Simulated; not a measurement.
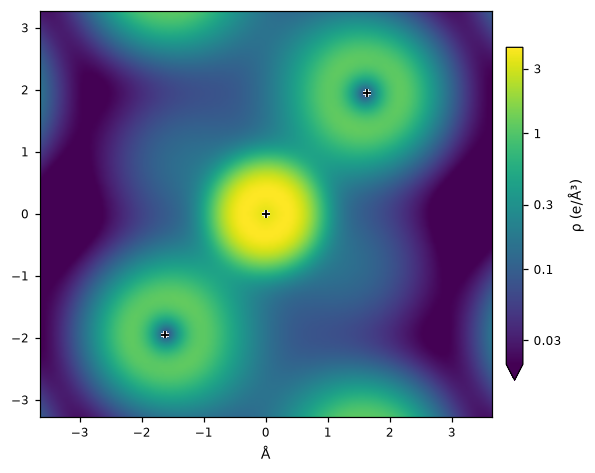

The valence electron density on a plane through atoms (crosses mark nuclei in the plane).

The calculation used DFT PBEsol, scalar-relativistic, plane waves, PAW.

Candidates:
A. BN, a = 3.61 Å, b = 3.61 Å, c = 3.61 Å, α = 90.00°, β = 90.00°, γ = 90.00°. Space group F-43m; a cell that goes back to a database of computed crystals (as listed there, or changed since), not necessarily the ambient phase; PAW files of the earlier set (soft_1).
B. ZrS$_{2}$, a = 3.37 Å, b = 3.37 Å, c = 6.59 Å, α = 90.00°, β = 90.00°, γ = 120.00°. Space group P-3m1; not relaxed (largest force 0.7 eV/Å); computed pressure about 4 GPa in this cell; PAW files of the earlier set (soft_1).

### Which candidate gave the map?

Candidate B: ZrS$_{2}$ on the (110) plane of the conventional cell, which holds Zr and S. Zr–S (2.54 Å): the density is about 0.45 e/Å³ at the midpoint.

Cost: of two timed runs behind this (PBEsol single point; inputs of 2 to 3 atoms), the shorter needed 3.1 s of wall time and the longer 9.1 s, on one thread of Arm Neoverse N1. The hosts were shared, so the times are rough. The program was a development build.
